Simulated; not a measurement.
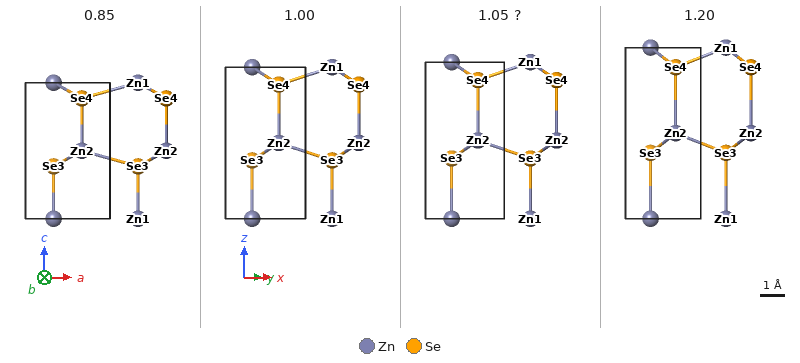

Energy scan for solid ZnSe (P6_3mc), in which the ratio of the cell's length along z to its lengths across, counted as 1 for the reference, is changed at fixed volume (a c/a path), with the atoms kept at their fractional coordinates. x, y and z are the Cartesian axes of the input. The picture is a ball-and-stick view of the cell of the calculation, repeated 2 × 1 × 1 with one cell outlined, seen along the b axis.

These are results of DFT PBE, scalar-relativistic, plane waves, PAW, not measurements. (plane-wave cutoff 420 eV; k-point mesh 9 × 9 × 6; occupations gaussian; smearing width 0.05 eV; no spin polarisation). Energies (free energies at the smearing named) are counted from the cell as listed in its source, which wasn't relaxed.

```tsv
axial ratio over its reference value	energy change (meV/atom)
0.85	129.0
0.92	22.4
0.96	0.7
1.00	0.0
1.05	?
1.10	63.9
1.20	188.3
```

Q: Estimate the missing energy from the other rows, and compare with the calculation.

A: A straight line between the two neighbours gives 31.9 meV/atom. A cubic through the four nearest rows (0.96, 1.00, 1.10, 1.20) gives, with Lagrange weights, (−0.2790)(0.7) + (0.8437)(0.0) + (0.4821)(63.9) + (−0.0469)(188.3) = 21.8 meV/atom. The calculation gives 22.1 meV/atom, so the cubic is 0.3 meV/atom too low and the straight line 9.8 meV/atom too high, as the curve bends upwards here.

The whole profile:

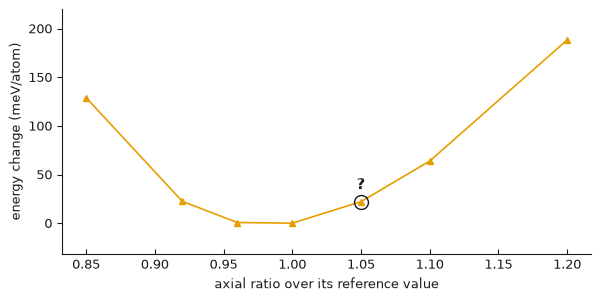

Time and hardware: 7 of the runs behind this (PBE single point; inputs of 4 atoms) took 22 to 25 s of wall time each (median 23 s), on one thread (processor not recorded). The program was a development build.
